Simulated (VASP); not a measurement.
System: bcc Al, space group Im-3m (No. 229), 1 atom in the primitive cell. The cell is scaled at fixed shape and fractional positions; at the middle volume, cubic a = 3.182 Å. Level of theory: PBEsol, VASP PAW PBE potentials, release 64 (Al), no spin polarisation, no spin-orbit coupling, 12×12×12 k mesh, 520 eV cutoff, Fermi-Dirac smearing of 0.05 eV; code VASP 6.6.1.

It is a metal. At 16.12 Å³/atom some levels near the Fermi level are H triple above at +1.93 eV, P single above at +0.55 eV, P triple below at −1.01 eV and Γ band bottom at −11.27 eV (named by k point, degeneracy and side).

Question: How does each level move against the Fermi level from 15.15 Å³/atom to 17.08 Å³/atom?

Answer: H triple above goes from +2.02 to +1.84 eV, P single above goes from +0.89 to +0.25 eV, P triple below goes from −1.14 to −0.88 eV and Γ band bottom goes from −11.73 to −10.85 eV. The Fermi level lies 11.73 eV above the band bottom at the smallest volume and 10.85 eV at the largest, a power law of about V^−0.65; free electrons give V^−0.67, and a width of 11.9 eV for 3 electrons an atom at the middle volume, against 11.3 eV here.

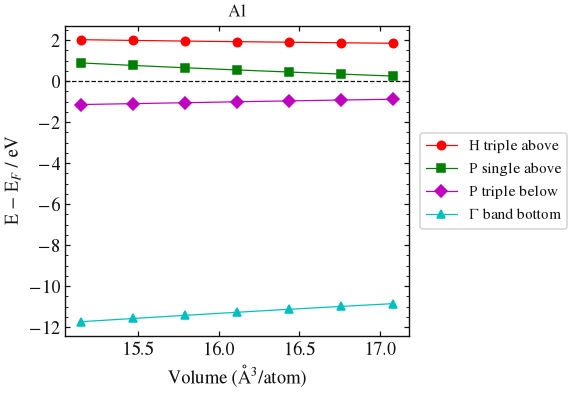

Levels at named k points against volume, from the Fermi level of each run. Each is named by its point, its degeneracy (spin aside) and its side of the Fermi level at the middle volume, where it is the nearest level on that side; the band bottom is the lowest valence level above the core-like shells.

```
       volume  H triple above (eV)  P single above (eV)  P triple below (eV)  Γ band bottom (eV)
15.15 Å³/atom                 2.02                 0.89                −1.14              −11.73
15.47 Å³/atom                 1.99                 0.77                −1.10              −11.58
15.79 Å³/atom                 1.95                 0.65                −1.05              −11.42
16.12 Å³/atom                 1.93                 0.55                −1.01              −11.27
16.44 Å³/atom                 1.90                 0.44                −0.96              −11.13
16.76 Å³/atom                 1.87                 0.34                −0.92              −10.99
17.08 Å³/atom                 1.84                 0.25                −0.88              −10.85
```

The PAW data sets were made with another functional. This isn't the form of Al at room conditions, which is fcc. The Fermi level is that of this mesh and smearing. The pressure runs from 8 to −2 GPa along the series.

Wall-clock times: PBEsol equation of state (5 runs), 4.9 to 5.5 s each; PBEsol single point, 5.3 s. They ran on one MPI rank of Intel Xeon Platinum 8259CL (Skylake/Cascade Lake). Launch command: `mpirun -np 1 vasp_std > vasp.out`. This isn't a like-for-like benchmark. The hosts were shared with other jobs, which can slow a run.
